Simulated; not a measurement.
Structure data:

```
CELL_PARAMETERS angstrom
3.10516 0.00000 0.00000
-1.55258 2.68915 0.00000
0.00000 0.00000 17.88465
ATOMIC_POSITIONS crystal
Mo 0.00000 0.00000 0.00000
S 0.00000 0.00000 0.75642
S 0.33333 0.66667 0.91024
Mo 0.66667 0.33333 0.33333
S 0.66667 0.33333 0.08976
S 0.00000 0.00000 0.24358
Mo 0.33333 0.66667 0.66667
S 0.33333 0.66667 0.42309
S 0.66667 0.33333 0.57691
```

Question: Interpret the file: composition, symmetry and coordination.

Answer: The stoichiometry is MoS$_{2}$. It belongs to space group R-3m (No. 166) and has a rhombohedral (trigonal R) lattice. The structure is of the kind named cadmium chloride (CdCl₂) type. In the cell are 3 Mo, 6 S, which makes 3 formula units. Mo is coordinated by six S in a distorted octahedral arrangement at 2.41 Å. S bonds to three Mo in a trigonal pyramidal arrangement at 2.41 Å. Some metal-metal contacts may not be counted. The contacts within bonding distance build MoS2 layers parallel to (001).

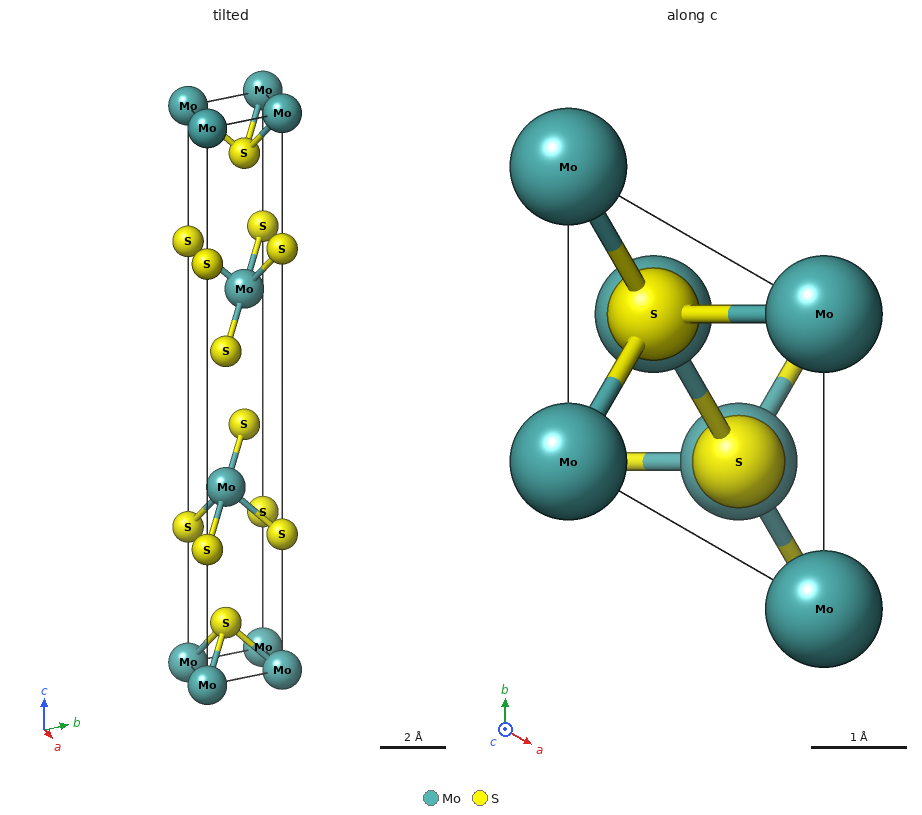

The figure gives a ball-and-stick picture of the atoms, viewed slightly off an axis and along the c axis. The wireframe shows the conventional unit cell.

It goes back to a structure based on an entry of the Crystallography Open Database. It was relaxed at fixed volume with the program, DFT PBEsol, scalar-relativistic, plane waves, PAW.

Time and hardware: the PBEsol fixed-volume relaxation behind this (3 atoms in its input) took 2.3 min on one thread of Arm Neoverse V1, with a peak memory of 0.69 GiB. The command was `dft run input.yaml --threads 1 --pin off --max-ram 2560MiB --backend cpu --events-out ev --progress --plain --runs-dir out`. The host was shared, and the program was a development build.
